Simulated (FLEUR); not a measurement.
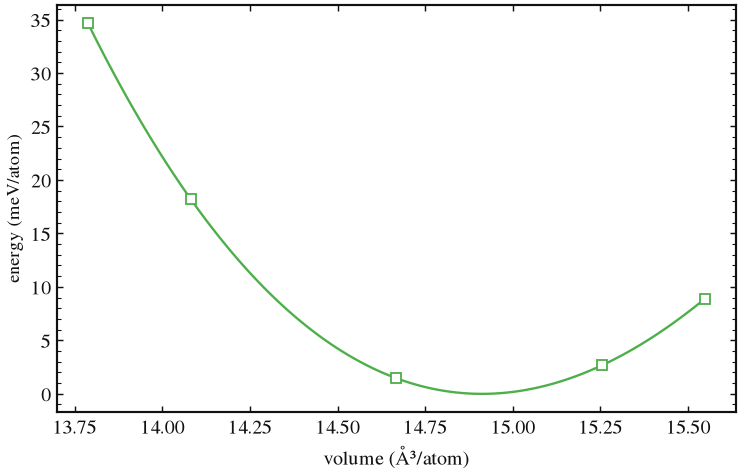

Plotted: energy against volume for Si, space group P6/mmm (No. 191).

Cell as given: a = 2.621 Å, b = 2.621 Å, c = 2.466 Å, α = 90.00°, β = 90.00°, γ = 120.00°; 1 atom.

Method: all-electron LAPW DFT, no spin polarisation; energies at scaled volumes of the given cell, shape and fractions fixed, counted from the fit's minimum, third-order Birch-Murnaghan fit (FLEUR MaX-R8.1 (later development tree)). Level: r2SCAN.

k mesh 12×12×11; occupations Fermi–Dirac; smearing width 0.05 eV; potentials all electron; program settings basis FLAPW, kmax 4.64 1/bohr.

How stiff is the solid, and where is its volume at rest?

Answer. A third-order Birch–Murnaghan fit gives V0 = 14.91 Å³/atom, B0 = 114 GPa and B′ = 4.5.

Keep in mind: the atomic fractions, and in a volume scan the shape, are frozen while scaling, which makes layered, chain and framework solids too stiff.
